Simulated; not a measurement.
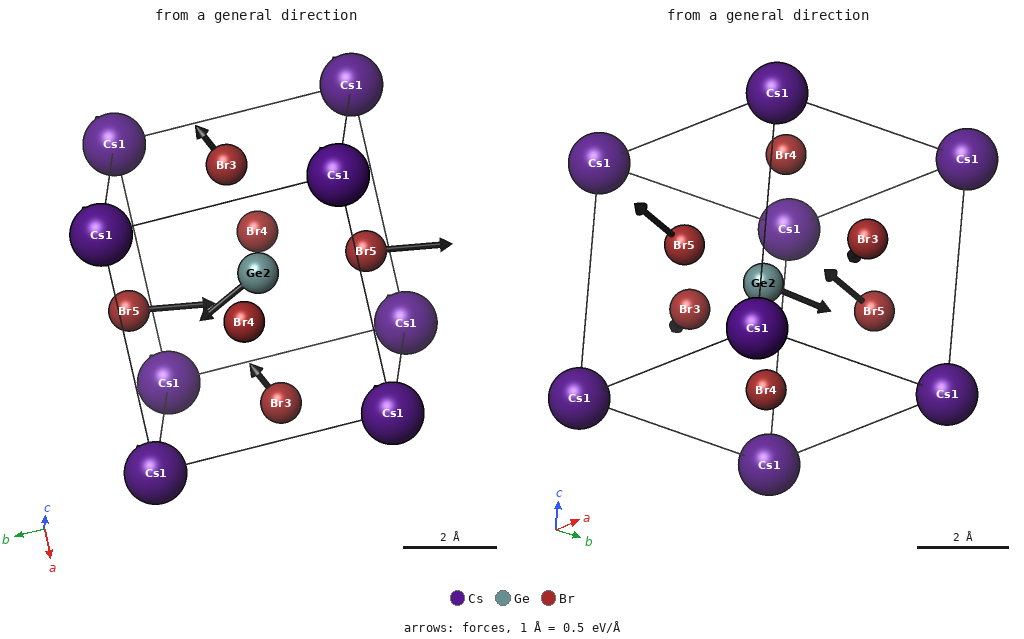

The structure above is drawn in spheres-only style and viewed from two general directions. One simulation cell is framed, with atoms on its boundary repeated. The arrows are the computed forces on the atoms.

System: CsGeBr3. Run with DFT PBE, scalar-relativistic, plane waves, PAW and these settings: a 420 eV plane-wave basis, k-points on a 6×6×6 grid, Gaussian smearing of 0.02 eV, no spin polarisation.

Would an optimiser stop at this geometry?

Answer. No. The atoms still feel forces of up to about 0.73 eV/Å, far above a usual threshold of 0.01 to 0.03 eV/Å.

Which atom has the biggest force on it?

Answer. Br5, about 0.73 eV/Å.

It goes back to a structure listed in the Materials Project. The cell was then strained or its atoms displaced on purpose. It was run through an electronic-structure code as a DFT input.

Timing: the PBE single point behind this (5 atoms in its input) took 52 s of wall time on one thread (processor not recorded). The program was a development build.
